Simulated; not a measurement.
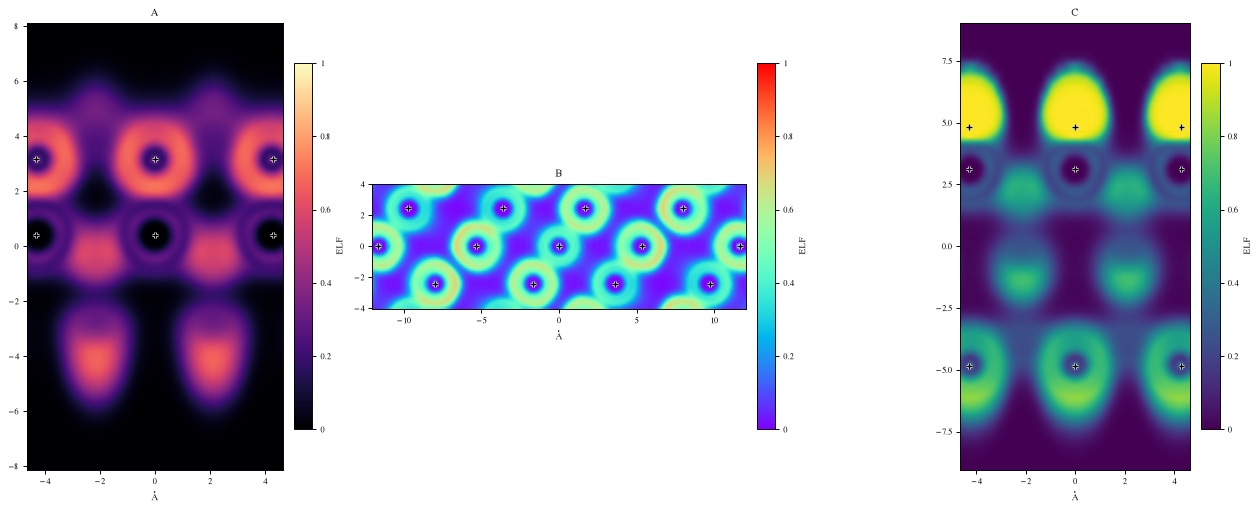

The electron localisation function of 3 systems, each on a plane through atoms (crosses mark nuclei in the plane).

The calculation used DFT PBEsol, scalar-relativistic, plane waves, PAW.

System 1: GeSb$_{4}$Te$_{7}$, the (110) plane of the conventional cell. Space group P-3m1; a structure from a database of computed crystals, not necessarily the ambient phase.

```
CELL_PARAMETERS angstrom
4.25464 0.00000 0.00000
-2.12732 3.68463 0.00000
0.00000 0.00000 23.36762
ATOMIC_POSITIONS crystal
Ge 0.00000 0.00000 0.50000
Sb 0.66667 0.33333 0.91597
Sb 0.33333 0.66667 0.34430
Sb 0.33333 0.66667 0.08403
Sb 0.66667 0.33333 0.65570
Te 0.33333 0.66667 0.84264
Te 0.66667 0.33333 0.15736
Te 0.00000 0.00000 0.72882
Te 0.66667 0.33333 0.42917
Te 0.33333 0.66667 0.57083
Te 0.00000 0.00000 0.00000
Te 0.00000 0.00000 0.27118
```

System 2: In$_{3}$As$_{3}$H (slab), the (11̄0) plane of the calculation cell, a cut from vacuum to vacuum. Computed without spin polarisation.

```
CELL_PARAMETERS angstrom
4.30449 0.00000 0.00000
-2.15224 3.72780 0.00000
0.00000 0.00000 26.90785
ATOMIC_POSITIONS crystal
As 0.00000 0.00000 0.31589
In 0.33333 0.66667 0.34855
As 0.33333 0.66667 0.44651
In 0.66667 0.33333 0.47966
As 0.66667 0.33333 0.57645
In 0.00000 0.00000 0.61153
H 0.00000 0.00000 0.67586
```

System 3: InAs (slab), the (100) plane of the calculation cell, a cut from vacuum to vacuum. Relaxed with some atoms held in place (force components of up to 0.6 eV/Å remain on those).

```xyz
6
Lattice="4.3045 0.0000 0.0000 -2.1522 3.7278 0.0000 0.0000 0.0000 24.9079" Properties=species:S:1:pos:R:3 pbc="T T T"
As    0.0000    0.0000    8.5001
In    0.0000    2.4852    9.3786
As    0.0000    2.4852   12.0146
In    2.1523    1.2426   12.8325
As    2.1523    1.2426   15.5931
In    0.0000    0.0000   16.3478
```

Question: Match each panel to its system.

Answer: Panel A is system 3, InAs: the plane holds In and As. In–As (2.76 Å): the ELF is about 0.45 at the midpoint and 0.20 at its lowest between the atoms. Panel B is system 1, GeSb$_{4}$Te$_{7}$: the plane holds Ge, Sb and Te. Ge–Te (2.96 Å): the ELF peaks at about 0.65 in the valence shell of Te, 1.3 Å from its nucleus, and is about 0.55 at the midpoint. Panel C is system 2, In$_{3}$As$_{3}$H: the plane holds As, In and H. In–H (1.73 Å): the ELF climbs to about 1 towards the hydrogen.

Wall-clock times: PBEsol relaxation (2 runs, 6 to 7 atoms), 42 to 55 s each on 2 to 4 threads; PBEsol cell relaxation (12 atoms), 3.7 min on 4 threads. They ran on Arm Neoverse V2 or Intel Xeon at 2.5 GHz (Skylake/Cascade Lake). Launch command of the longest: `dft run input.yaml --threads 4 --pin off --max-ram 12288MiB --backend cpu --events-out ev --progress --plain --runs-dir out`. The times give a sense of scale, and aren't a controlled comparison. The hosts were shared, and the program was a development build.
